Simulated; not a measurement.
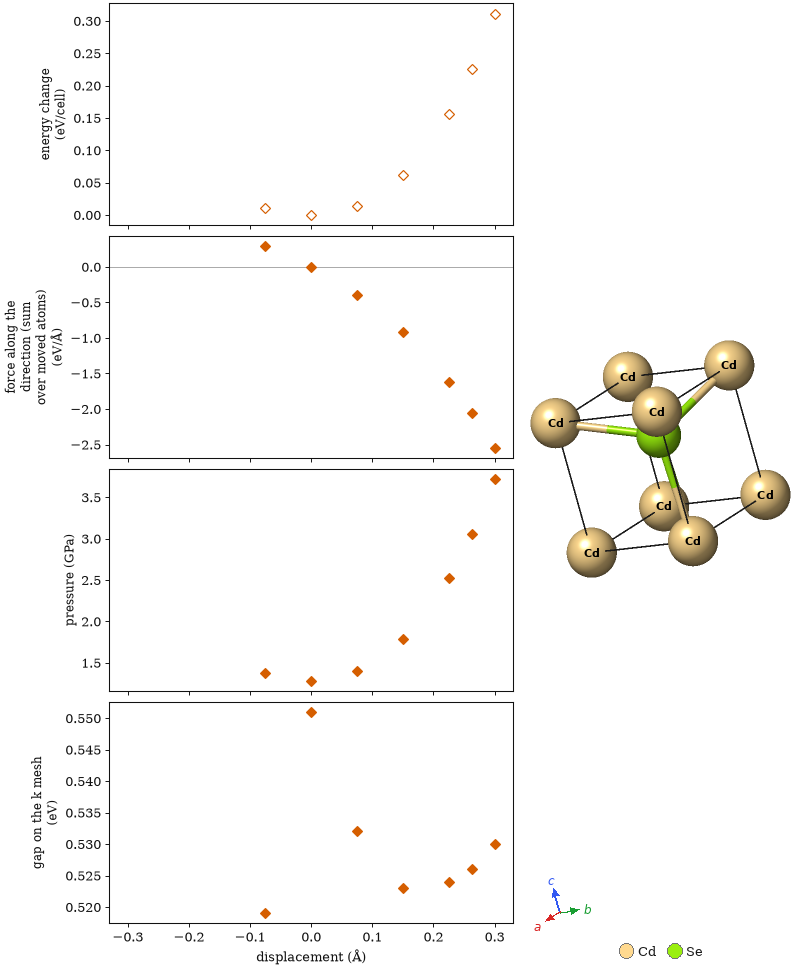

The picture above shows the energy change, force along the direction (sum over moved atoms), pressure and gap on the k mesh against displacement for CdSe, space group F-43m (No. 216). The cell is drawn beside the plot.

Starting cell:
```xyz
2
Lattice="0.0000 3.0703 3.0703 3.0703 0.0000 3.0703 3.0703 3.0703 0.0000" Properties=species:S:1:pos:R:3 pbc="T T T"
Cd    0.0000    0.0000    0.0000
Se    4.6054    4.6054    4.6054
```

Computed with an electronic-structure code: all atoms of one element of a crystal moved along a line, all else fixed, by plane-wave density functional theory with PAW datasets, free energies less that of the undisturbed cell, pressure positive in compression; scalar-relativistic. Level: PBE, no spin polarisation.

wave cutoff 420 eV; k mesh 10×10×10; occupations Gaussian; smearing width 0.05 eV; k shift (0, 0, 0) (mesh steps); start as given; moved element Se; direction (0.5774, −0.5774, −0.5774) (Cartesian unit vector).

The points at displacement −0.3000 Å, −0.2250 Å and −0.1500 Å are left out of the plot. What values does the calculation give there?

```tsv
displacement (Å)	energy change (eV/cell)	force along the direction (sum over moved atoms) (eV/Å)	pressure (GPa)	gap on the k mesh (eV)
-0.3000	0.1343	0.71	2.360	0.569
-0.2250	0.0836	0.63	1.962	0.540
-0.1500	0.0411	0.49	1.620	0.519
```

Keep in mind: reference crystal is not relaxed.

Timing: 10 of the runs behind this (PBE single point; inputs of 2 atoms) took 1.8 to 4 s of wall time each (median 3.9 s), on one thread (processor not recorded). Launch command: `dft run input.yaml --threads 1 --pin off --max-ram 1228MiB --backend cpu --events-out ev --progress --plain --runs-dir out`. The program was a development build.
